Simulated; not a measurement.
Input of the run:

```
crystal:
  lattice:
    - [3.96004216, 0.0, 3.96004216]
    - [0.0, 3.96004216, 0.0]
    - [3.96004216, 0.0, -3.96004216]
  atoms:
    - { symbol: Pb, position: [0.0, 0.0, 0.0] }
    - { symbol: Pb, position: [0.5, 0.0, 0.5] }
    - { symbol: Ti, position: [0.0, 0.5, 0.5] }
    - { symbol: Ti, position: [0.5, 0.5, 0.0] }
    - { symbol: O, position: [0.25, 0.5, 0.75] }
    - { symbol: O, position: [0.75, 0.5, 0.25] }
    - { symbol: O, position: [0.0, 0.0, 0.5] }
    - { symbol: O, position: [0.5, 0.0, 0.0] }
    - { symbol: O, position: [0.25, 0.5, 0.25] }
    - { symbol: O, position: [0.75, 0.5, 0.75] }
  symmetry: { tolerance: 0.0003 }
kpoints:
  mp_grid: { grid: [5, 7, 5], shift: [0, 0, 0] }
  band_path:
    path:
      - [0.0, 0.0, 0.0]
      - [0.0, 0.5, 0.0]
      - [0.5, 0.5, 0.5]
      - [0.0, 0.0, 0.0]
      - [1.0, 0.5, 0.0]
      - [0.0, 0.5, 0.0]
      - [1.0, 0.5, 0.0]
      - [0.5, 0.5, 0.5]
    npoints: 8
magnetization:
  spin_polarized: false
scf:
  occupations: { method: fermi_dirac }
  lower_state_search: "off"
  max_iter: 200
hamiltonian:
  pseudopotentials: { kind: paw }
  xc: pbe
  hubbard:
    projectors: all-electron-ortho-atomic
    sites: [{ species: Ti, l: d, u_eff: 4.55 }]
basis:
  ecutwfc: 420
  fft_grid_basis: typed
output:
  forces: true
  stress: true
  eigenvalues: true
  bader: true
  populations: true
  elf: true
  write_potential: true
  volumetric_format: npy
  dos:
    e_range: [-12, 8]
    de: 0.05
    projected: { site_lists: { O: [O], Pb: [Pb], Ti: [Ti] } }
checkpoint:
  read: saved_state
```

What will the density of states look like?

There is a gap; over the k points computed it is 2.24 eV. By projected weight, the top eV of the valence band is O 2p (90 %); the bottom eV of the conduction band is Ti 3d (85 %). The gap is of charge-transfer type, from anion p to metal d states.

Spin-orbit coupling is left out, which matters for Pb.

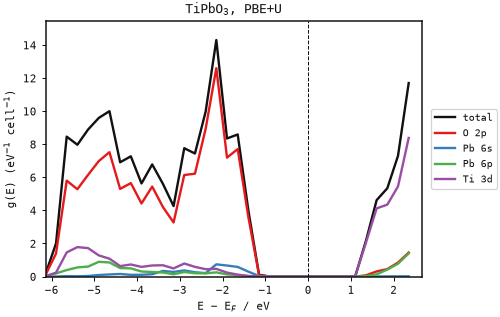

Density of states. Energies are counted from the Fermi level. The partial curves are projected on Löwdin-orthogonalised atomic shells.

Time and hardware: the calculation behind this (10 atoms in its input) needed 65 s of wall time on one thread (processor not recorded). The program was a development build.
